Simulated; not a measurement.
**Single-point calculation of B₃₂HN₃₁ (part 2 of 2)**

Continued. System: B₃₂HN₃₁ (defect cell, 64 atoms in the cell). Method: DFT PBE, scalar-relativistic, plane waves, PAW, spin-polarised; cutoff 420 eV, 3×3×3 k-mesh, Gaussian smearing of 0.05 eV, collinear spins. The structure derives from a Materials Project entry.

What the program printed, continued
```
--- Forces (eV/Å), atoms counted from 1 ---
  atom   1  B     -0.00100521     0.00349735    -0.00280254
  atom   2  B      0.00114108    -0.00120383    -0.00311516
  atom   3  B      0.00035922    -0.00346705    -0.00210183
  atom   4  B      0.00281636     0.00101278    -0.00288530
  atom   5  B      0.00663520    -0.00310785     0.00270402
  atom   6  B      0.00034543    -0.00021660     0.00139271
  atom   7  B     -0.00753550    -0.00657343    -0.00503598
  atom   8  B      0.00060358     0.01218969    -0.00118300
  atom   9  B      0.00061386    -0.00188082    -0.00146318
  atom  10  B     -0.00787573    -0.00297891    -0.00432785
  atom  11  B      0.00155193    -0.00863894    -0.00127986
  atom  12  B     -0.00461374     0.00371693     0.00068900
  atom  13  B      0.00826600     0.02392247     0.01373927
  atom  14  B      0.00551123     0.00596100    -0.00370705
  atom  15  B     -0.00304273    -0.00239262    -0.00232262
  atom  16  B     -0.00383423    -0.00322609    -0.00634619
  atom  17  B      0.00059622    -0.00188131    -0.00357484
  atom  18  B      0.00260026    -0.00346468    -0.01186530
  atom  19  B     -0.00505778     0.00438117     0.02221368
  atom  20  B      0.00075620     0.00068089     0.00300665
  atom  21  B     -0.03432641     0.03168355     0.01404653
  atom  22  B     -0.00164526    -0.00040803     0.00670173
  atom  23  B      0.00380862    -0.00107516    -0.00886733
  atom  24  B     -0.01079448     0.01991696     0.00963337
  atom  25  B     -0.00141023     0.00223429     0.00432416
  atom  26  B     -0.00046697    -0.00131874    -0.00019622
  atom  27  B     -0.00106066    -0.00173084    -0.00736812
  atom  28  B     -0.00226166    -0.02132540     0.03666376
  atom  29  B      0.00088304     0.00070510     0.00495000
  atom  30  B      0.01213670     0.03741308    -0.01072767
  atom  31  B     -0.00212206     0.00576272     0.00354413
  atom  32  B      0.01965173     0.01696396    -0.04929228
  atom  33  H      0.00925745     0.01404431     0.01154878
  atom  34  N      0.00293773     0.00457658    -0.02658455
  atom  35  N      0.00100366    -0.00189886     0.00072654
  atom  36  N      0.00037051    -0.00322750    -0.00699595
  atom  37  N     -0.00906115    -0.01125496     0.00705169
  atom  38  N     -0.00170861    -0.00138119     0.00549485
  atom  39  N     -0.00079233    -0.04190568    -0.00035912
  atom  40  N     -0.00625095    -0.01407483     0.00290684
  atom  41  N     -0.00241333    -0.00529743     0.00521721
  atom  42  N     -0.00369681    -0.00930976    -0.01244675
  atom  43  N      0.00018576     0.00103278     0.00388163
  atom  44  N     -0.00766375    -0.00301577     0.01340107
  atom  45  N      0.05282209    -0.02649015     0.00811262
  atom  46  N      0.00120821    -0.01496685    -0.01053687
  atom  47  N     -0.00006545    -0.00256046     0.00402349
  atom  48  N     -0.00074490    -0.01115347    -0.00742888
  atom  49  N     -0.00167602    -0.00154726     0.00112491
  atom  50  N     -0.02043144     0.02288342    -0.00537933
  atom  51  N      0.01220784     0.00285532     0.00217932
  atom  52  N     -0.00028370     0.00108230     0.00296037
  atom  53  N     -0.00287504     0.00007677    -0.00009669
  atom  54  N     -0.00001005     0.00143476     0.00658793
  atom  55  N      0.00141627     0.00329915    -0.00040088
  atom  56  N     -0.02583017    -0.02283440    -0.00243202
  atom  57  N     -0.00023124     0.00220949     0.00466385
  atom  58  N      0.00030184    -0.00147704    -0.00267341
  atom  59  N     -0.00027699     0.00202840     0.00269706
  atom  60  N      0.00592596     0.00587382     0.01039625
  atom  61  N     -0.00005595     0.00202408    -0.00018396
  atom  62  N      0.00345489     0.00025494    -0.00941027
  atom  63  N      0.00034418     0.00302827     0.00177905
  atom  64  N      0.01140745     0.00053688    -0.00497258
  max |Σ_I F_I| component: 2.70e-6 eV/Å
--- Band table (eV; the first three rows and the last of 28) ---
  k-point 0 ↑: bands = ["-13.2600", "-12.9905", "-12.1278", "-12.1012", "-12.0809", "-12.0355", "-12.0261", "-12.0118", "-11.9733", "-11.9626", "-11.9562", "-11.9058", "-11.8765", "-11.4241", "-10.3041", "-10.2873", "-10.2713", "-10.2615", "-10.2180", "-10.2109", "-10.1660", "-10.1528", "-10.1441", "-10.1374", "-10.0930", "-10.0921", "-10.0789", "-10.0472", "-10.0427", "-10.0285", "-9.9916", "-4.4590", "-4.4047", "-4.4013", "-4.3312", "-4.2241", "-4.2211", "-3.8576", "-3.1423", "-3.1196", "-3.0944", "-3.0917", "-3.0868", "-3.0825", "-3.0787", "-3.0740", "-3.0247", "-2.7648", "-2.5351", "-1.8810", "-1.5865", "-1.4812", "-1.4687", "-1.3952", "-1.3731", "-1.3617", "-1.3611", "-1.3493", "-1.3461", "-1.3254", "-1.2922", "-1.1029", "-0.9743", "-0.6803", "-0.6444", "-0.6086", "-0.5996", "-0.5896", "-0.5885", "-0.5795", "-0.5478", "-0.5411", "-0.1980", "-0.1832", "0.2477", "0.2848", "0.3271", "0.3428", "0.3521", "0.3836", "0.3989", "0.4074", "0.4404", "0.5203", "0.5547", "0.8396", "0.8869", "1.1469", "1.1832", "1.2377", "1.2690", "1.2872", "1.4627", "1.4807", "1.5619", "1.5658", "1.5681", "1.5735", "1.5740", "1.5750", "1.5960", "1.6039", "1.6769", "2.1076", "2.7143", "2.7928", "2.8148", "2.8158", "2.8331", "2.8358", "2.9461", "3.0577", "3.1883", "3.1896", "3.2919", "3.3373", "3.4851", "3.8552", "3.8618", "3.8933", "3.9108", "3.9207", "3.9424", "3.9437", "4.0195", "4.8030", "8.1356", "8.7068", "8.7176", "9.1503", "9.5341", "9.7337", "9.7732", "9.7939", "10.1004", "10.1617", "10.1979", "10.2393", "10.2682", "10.2867", "10.3161", "10.3434", "10.3454", "10.3516", "10.4840", "10.6197", "11.1520", "11.9695", "12.0494"]
  k-point 1 ↑: bands = ["-13.1252", "-12.8950", "-12.6792", "-12.4733", "-12.2698", "-12.2522", "-12.2155", "-12.1424", "-11.5961", "-11.5636", "-11.4390", "-11.3916", "-11.2147", "-11.1293", "-10.9520", "-10.9006", "-10.7879", "-10.6849", "-10.4342", "-10.2945", "-10.2660", "-10.2279", "-10.1573", "-10.1371", "-10.1131", "-10.0893", "-10.0541", "-9.8037", "-9.6873", "-9.6745", "-9.6239", "-4.2922", "-4.1690", "-4.1299", "-4.0353", "-3.9471", "-3.7873", "-3.6248", "-3.6128", "-3.6072", "-3.5841", "-3.5481", "-3.5410", "-3.3893", "-3.1894", "-2.8857", "-2.3740", "-2.3589", "-2.3525", "-2.2873", "-2.1394", "-2.0394", "-1.9660", "-1.9624", "-1.8200", "-1.7785", "-1.5194", "-1.5030", "-1.3897", "-1.2416", "-0.8246", "-0.8037", "-0.7854", "-0.7238", "-0.6330", "-0.4335", "-0.2711", "-0.2695", "-0.1986", "-0.1250", "0.0212", "0.0299", "0.0568", "0.1421", "0.1427", "0.2309", "0.3376", "0.3994", "0.4139", "0.4690", "0.5259", "0.6440", "0.6484", "0.7079", "0.7158", "0.8097", "0.8599", "0.8788", "0.8900", "0.9253", "0.9672", "1.0555", "1.2241", "1.2577", "1.6141", "1.6152", "1.6257", "1.6361", "1.7649", "1.7793", "1.8740", "1.9653", "2.1295", "2.1369", "2.2983", "2.3005", "2.6044", "2.6066", "2.6381", "2.9109", "2.9200", "2.9463", "2.9721", "3.0905", "3.0963", "3.1882", "3.2226", "3.4583", "3.8603", "3.8668", "3.8965", "3.9140", "3.9896", "4.2318", "4.3897", "4.8169", "8.2553", "9.0468", "9.0616", "9.3531", "9.3982", "9.4734", "9.4867", "9.6257", "9.8062", "9.8717", "9.9835", "10.0946", "10.1444", "10.2164", "10.2402", "10.5010", "10.6512", "10.9107", "11.2349", "11.3191", "11.4069", "11.4617", "11.5472"]
  k-point 2 ↑: bands = ["-13.1213", "-12.8755", "-12.7062", "-12.5238", "-12.2699", "-12.2502", "-12.2202", "-12.0455", "-11.6164", "-11.5604", "-11.4604", "-11.3748", "-11.2125", "-11.1162", "-10.9706", "-10.9059", "-10.8097", "-10.7146", "-10.4408", "-10.3866", "-10.2144", "-10.1905", "-10.1367", "-10.1151", "-10.0922", "-10.0704", "-10.0276", "-9.8392", "-9.6935", "-9.6743", "-9.6386", "-4.2462", "-4.1655", "-4.1211", "-4.0326", "-3.9766", "-3.7846", "-3.6583", "-3.6170", "-3.6081", "-3.5923", "-3.5528", "-3.5393", "-3.3925", "-3.2343", "-2.9203", "-2.3688", "-2.3587", "-2.3532", "-2.2568", "-2.1135", "-2.0429", "-1.9693", "-1.9629", "-1.8035", "-1.6165", "-1.5225", "-1.5032", "-1.4493", "-1.2091", "-0.8418", "-0.7979", "-0.7777", "-0.7326", "-0.6233", "-0.4445", "-0.3203", "-0.2713", "-0.2652", "-0.1973", "0.0226", "0.0276", "0.0674", "0.1118", "0.1535", "0.2774", "0.3697", "0.4067", "0.4412", "0.4741", "0.5264", "0.6063", "0.6576", "0.7346", "0.7851", "0.8198", "0.8639", "0.8770", "0.9054", "0.9316", "0.9515", "1.0329", "1.2126", "1.2418", "1.5124", "1.5864", "1.6218", "1.6262", "1.7402", "1.7825", "1.9132", "2.0040", "2.0991", "2.1366", "2.2646", "2.3034", "2.5756", "2.6308", "2.7041", "2.8920", "2.9254", "2.9428", "3.0067", "3.0612", "3.1213", "3.1750", "3.2145", "3.5065", "3.8626", "3.8923", "3.9102", "3.9159", "3.9645", "4.2542", "4.3755", "4.8137", "8.2373", "9.0523", "9.2214", "9.3216", "9.4033", "9.4377", "9.5225", "9.5703", "9.7753", "9.8351", "9.8761", "10.0300", "10.0705", "10.1286", "10.4048", "10.5224", "10.6297", "11.0885", "11.2256", "11.3273", "11.4122", "11.4427", "11.6242"]
  k-point 13 ↓: bands = ["-13.0388", "-12.9645", "-12.7240", "-12.5081", "-12.3327", "-12.2735", "-12.1522", "-12.0181", "-11.6328", "-11.5694", "-11.4444", "-11.3694", "-11.2328", "-11.0808", "-10.9094", "-10.8896", "-10.8735", "-10.7378", "-10.4531", "-10.3708", "-10.1858", "-10.1639", "-10.1502", "-10.1241", "-10.1061", "-10.0859", "-10.0375", "-9.8374", "-9.6795", "-9.6766", "-9.6523", "-4.2212", "-4.1458", "-4.1410", "-4.0457", "-3.9696", "-3.7868", "-3.6735", "-3.6340", "-3.6037", "-3.5883", "-3.5589", "-3.5325", "-3.3899", "-3.2344", "-2.9172", "-2.3697", "-2.3637", "-2.3574", "-2.2561", "-2.1165", "-2.0452", "-1.9693", "-1.9587", "-1.7933", "-1.6144", "-1.5076", "-1.5004", "-1.2879", "-0.9074", "-0.8355", "-0.8032", "-0.7970", "-0.7575", "-0.6240", "-0.4695", "-0.3970", "-0.3265", "-0.2753", "-0.2676", "-0.2263", "-0.1774", "-0.0524", "0.0292", "0.0315", "0.1083", "0.2217", "0.2284", "0.4077", "0.4503", "0.5272", "0.6447", "0.7159", "0.7992", "0.8478", "0.8739", "0.8763", "0.9149", "0.9454", "0.9986", "1.1456", "1.2120", "1.2536", "1.3125", "1.3473", "1.5890", "1.6218", "1.6340", "1.8329", "1.9866", "2.1881", "2.2518", "2.2729", "2.3018", "2.3569", "2.4100", "2.4947", "2.5682", "2.6172", "2.6426", "2.7170", "2.9289", "2.9358", "3.1892", "3.2262", "3.2792", "3.3692", "3.4761", "3.5592", "3.6824", "3.7928", "3.9438", "4.1283", "4.1610", "4.2011", "4.7884", "8.2969", "9.1464", "9.2336", "9.4035", "9.4749", "9.5115", "9.5521", "9.5969", "9.6606", "9.6835", "9.7869", "10.0232", "10.1420", "10.2397", "10.3784", "10.5757", "10.8812", "10.9658", "11.1941", "11.3269", "11.4153", "11.4853", "11.6808"]
--- Löwdin populations: 64 sites ---
  site symbol       q [e]    m [muB]
     0      B      2.6010     0.0000
     1      B      2.6068    -0.0000
     2      B      2.6069    -0.0000
     3      B      2.6053    -0.0000
     4      B      2.6057     0.0000
     5      B      2.6053    -0.0000
     6      B      2.6057     0.0000
     7      B      2.6065     0.0000
     8      B      2.6069    -0.0000
     9      B      2.6026     0.0000
    10      B      2.6114    -0.0000
    11      B      2.6108     0.0000
    12      B      2.6002     0.0000
    13      B      2.5906     0.0000
    14      B      2.6098    -0.0000
    15      B      2.6026     0.0000
    16      B      2.6042    -0.0000
    17      B      2.6064     0.0000
    18      B      2.6046     0.0000
    19      B      2.6056    -0.0000
    20      B      2.6045     0.0000
    21      B      2.6055    -0.0000
    22      B      2.6081    -0.0000
    23      B      2.6002     0.0000
    24      B      2.6080    -0.0000
    25      B      2.6042    -0.0000
    26      B      2.6062    -0.0000
    27      B      2.7867    -0.0000
    28      B      2.6080    -0.0000
    29      B      2.7566    -0.0000
    30      B      2.6081    -0.0000
    31      B      2.7563    -0.0000
    32      H      0.9713    -0.0000
    33      N      5.3351     0.0000
    34      N      5.3362     0.0000
    35      N      5.3354     0.0000
    36      N      5.3268     0.0000
    37      N      5.3354     0.0000
    38      N      5.3268     0.0000
    39      N      5.3210     0.0000
    40      N      5.3362     0.0000
    41      N      5.3283    -0.0000
    42      N      5.3368     0.0000
    43      N      5.3381    -0.0000
    44      N      5.3333     0.0000
    45      N      5.3375    -0.0000
    46      N      5.3351     0.0000
    47      N      5.3283    -0.0000
    48      N      5.3369     0.0000
    49      N      5.3210     0.0000
    50      N      5.3352    -0.0000
    51      N      5.3373     0.0000
    52      N      5.3353    -0.0000
    53      N      5.3373     0.0000
    54      N      5.3356     0.0000
    55      N      5.3334     0.0000
    56      N      5.3362     0.0000
    57      N      5.3369     0.0000
    58      N      5.3368     0.0000
    59      N      5.3341    -0.0000
    60      N      5.3363     0.0000
    61      N      5.3383    -0.0000
    62      N      5.3356     0.0000
    63      N      5.3383    -0.0000
  spilling = 0.007232 (of n_electrons = 252.000000)
--- Band densities, each state counted as filled ---
  window                                       electrons  max residual (eV)  cut levels
  e_range: [-2.25, -1.64]            2.111111 + 2.111111             2.5e-6           0
  e_range: [1.64, 2.25]              1.074074 + 1.074074             4.0e-4           0
  e_range: [-1.78, -1.62]            1.000000 + 1.000000             2.5e-6           0
  e_range: [1.62, 1.85]              1.000000 + 1.000000             4.0e-4           0
```

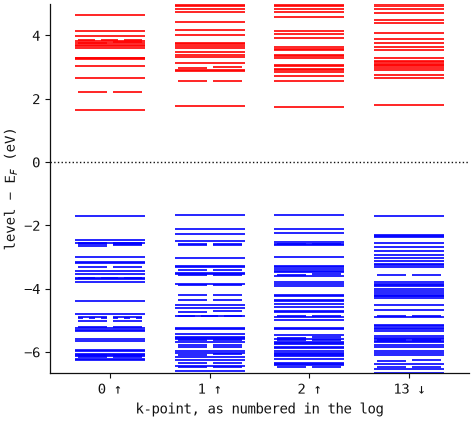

Fig. 1: Kohn–Sham levels near the Fermi level (dotted) at the few k-points that the log prints; levels within 0.02 eV of each other stand side by side. Among these points the highest filled and lowest empty levels are 3.32 eV apart; the gap on the full mesh, 3.29 eV, has an edge at a point that isn't printed.

The run behind this (64 atoms in its input, 2 SCF iterations) took 3.4 min of wall time on 4 threads of Arm Neoverse N1, with a peak memory of 2.9 GiB. The command was `dft run input.yaml --threads 4 --pin off --max-ram 10240MiB --backend cpu --events-out ev --progress --plain --runs-dir out`. The host was shared with other jobs. The program was a development build.
